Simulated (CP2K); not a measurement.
# Energy of LiPd along an even scaling of the cell

System: LiPd (P-6m2, 2 atoms in the cell).
Method: Kohn-Sham DFT of a periodic cell, PBE, GTH-PBE with UZH-TZVP basis, no spin polarisation (CP2K 2026.2).

The 6 runs differ only in the geometry, by an even scaling of the cell at fixed fractional positions. The structure derives from an entry of the Crystallography Open Database.

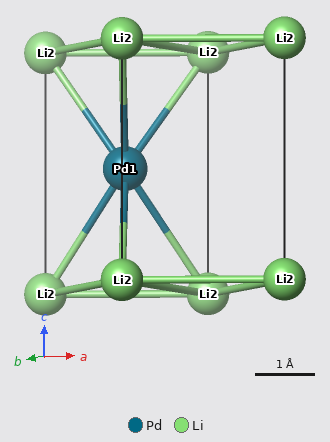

Figure 1. The structure of run 4 (ball-and-stick view of the cell of the calculation, seen at an oblique angle; atoms are numbered from 1 in the order of the input).

**Input of run 4**
```
&GLOBAL
  PROJECT lipd_eos
  RUN_TYPE ENERGY_FORCE
  PRINT_LEVEL LOW
&END GLOBAL
&FORCE_EVAL
  METHOD QS
  STRESS_TENSOR ANALYTICAL
  &DFT
    BASIS_SET_FILE_NAME BASIS_MOLOPT_UZH
    POTENTIAL_FILE_NAME POTENTIAL_UZH
    WFN_RESTART_FILE_NAME previous-RESTART.kp
    &MGRID
      CUTOFF 500
      REL_CUTOFF 60
      NGRIDS 5
    &END MGRID
    &QS
      METHOD GPW
      EPS_DEFAULT 1.0E-10
    &END QS
    &KPOINTS
      SCHEME MONKHORST-PACK 11 11 7
      GAMMA_CENTERED T
      SYMMETRY T
      SYMMETRY_BACKEND SPGLIB
    &END KPOINTS
    &SCF
      SCF_GUESS RESTART
      EPS_SCF 1.0E-6
      MAX_SCF 100
      ADDED_MOS 13
      CHOLESKY OFF
      EPS_EIGVAL 1.0E-7
      &DIAGONALIZATION ON
        ALGORITHM STANDARD
      &END DIAGONALIZATION
      &MIXING ON
        METHOD BROYDEN_MIXING
        ALPHA 0.4
        BETA 1.5
        NBUFFER 8
      &END MIXING
      &SMEAR ON
        METHOD FERMI_DIRAC
        ELECTRONIC_TEMPERATURE 580.23
      &END SMEAR
    &END SCF
    &XC
      &XC_FUNCTIONAL
        &GGA_X_PBE
        &END GGA_X_PBE
        &GGA_C_PBE
        &END GGA_C_PBE
      &END XC_FUNCTIONAL
    &END XC
    &PRINT
      &KPOINTS ON
      &END KPOINTS
      &MULLIKEN ON
      &END MULLIKEN
      &MO ON
        ENERGIES T
        OCCUPATION_NUMBERS T
        &EACH
          QS_SCF 0
        &END EACH
        ADD_LAST NUMERIC
      &END MO
    &END PRINT
  &END DFT
  &SUBSYS
    &CELL
      A 2.7856270242 0.0000000000 0.0000000000
      B -1.3928135121 2.4124237684 0.0000000000
      C 0.0000000000 0.0000000000 4.1579557641
      PERIODIC XYZ
    &END CELL
    &COORD
      SCALED
      Pd  0.3333333333 0.6666666667 0.5000000000
      Li  0.0000000000 0.0000000000 0.0000000000
    &END COORD
    &KIND Pd
      BASIS_SET TZVP-MOLOPT-PBE-GTH-q18
      POTENTIAL GTH-PBE-q18
    &END KIND
    &KIND Li
      BASIS_SET TZVP-MOLOPT-PBE-GTH-q3
      POTENTIAL GTH-PBE-q3
    &END KIND
    &PRINT
      &ATOMIC_COORDINATES ON
      &END ATOMIC_COORDINATES
      &CELL ON
      &END CELL
      &SYMMETRY ON
      &END SYMMETRY
    &END PRINT
  &END SUBSYS
  &PRINT
    &FORCES ON
    &END FORCES
    &STRESS_TENSOR ON
    &END STRESS_TENSOR
  &END PRINT
&END FORCE_EVAL
```

Command:
```bash
OMP_NUM_THREADS=1 cp2k.psmp -i lipd_eos.inp -o lipd_eos.out
```

Lattice vectors (Å) and fractional positions of run 4:
```
   2.785627    0.000000    0.000000
  -1.392814    2.412424    0.000000
   0.000000    0.000000    4.157956
Pd  0.333333  0.666667  0.500000
Li  0.000000  0.000000  0.000000
```

Run 2 differs from it as follows:
```diff
-      A 2.7856270242 0.0000000000 0.0000000000
-      B -1.3928135121 2.4124237684 0.0000000000
-      C 0.0000000000 0.0000000000 4.1579557641
+      A 2.7298994693 0.0000000000 0.0000000000
+      B -1.3649497347 2.3641622902 0.0000000000
+      C 0.0000000000 0.0000000000 4.0747742377
```

**Results, with one run withheld**

| run | volume per atom (Å³) | free energy per atom, from the lowest run given (meV) | pressure (GPa) |
| --- | --- | --- | --- |
| 1 | 12.875 | 39.88 | 10.43 |
| 2 | 13.149 | ? | ? |
| 3 | 13.423 | 12.99 | 5.48 |
| 4 | 13.971 | 1.18 | 1.53 |
| 5 | 14.245 | 0.00 | −0.12 |
| 6 | 14.519 | 1.48 | −1.59 |

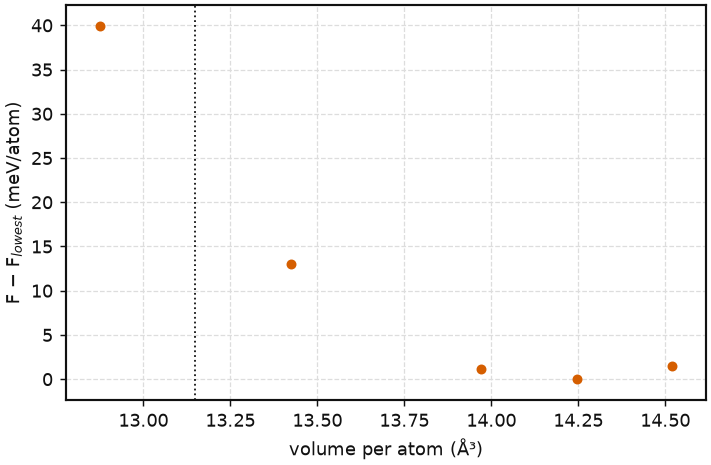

Figure 2. Free energy per atom of the runs given; the dotted line marks run 2.

What should run 2 give?

A cubic polynomial in V^(−2/3) (the Birch–Murnaghan form), fitted to the 5 runs given, misses them by at most 0.01 meV per atom. With x = V^(−2/3) − 0.17394 Å⁻², it reads F = 3.7061 + 2072.6 x + 2.905e+05 x² + 6.0554e+05 x³ (meV per atom). At run 2 it gives 24.33 meV per atom, and the run itself gives 24.33. The slope of the fit gives a pressure −dF/dV of 7.82 GPa there, and the run prints 7.81 GPa. The fit has its minimum at 14.225 Å³ per atom, where V d²F/dV² gives 82.5 GPa. Cell shape and fractional positions are held, so this is the stiffness under even scaling; the relaxed bulk modulus wasn't computed.

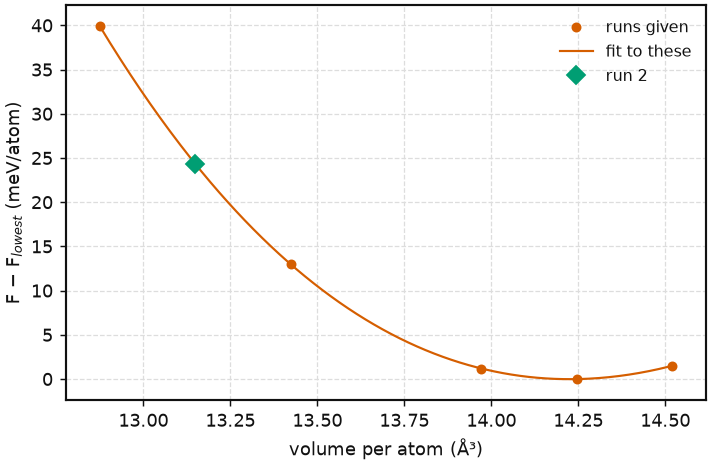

Figure 3. The fit and the withheld run.

**Some lines of the output (run 2)**
```
[...]
 CELL| Volume [angstrom^3]:                                            26.298289
 CELL_REF| Volume [angstrom^3]:                                        26.298289
                        Smear method:                                FERMI_DIRAC
  Step     Update method      Time    Convergence         Total energy    Change
  Fermi energy:                                                 0.34070792332672
  Total energy:                                              -134.15735052978582
  Total energy (extrapolated to T->0):                       -134.15723886889725
 MO| E(Fermi):            0.340708 a.u.          9.271134 eV
```

Cost: 6 timed runs behind this (PBE single point; inputs of 2 atoms) took 84 s to 1.9 min of wall time each (median 1.7 min), on one thread of Arm Neoverse V1. The hosts were shared with other jobs, which can slow a run.
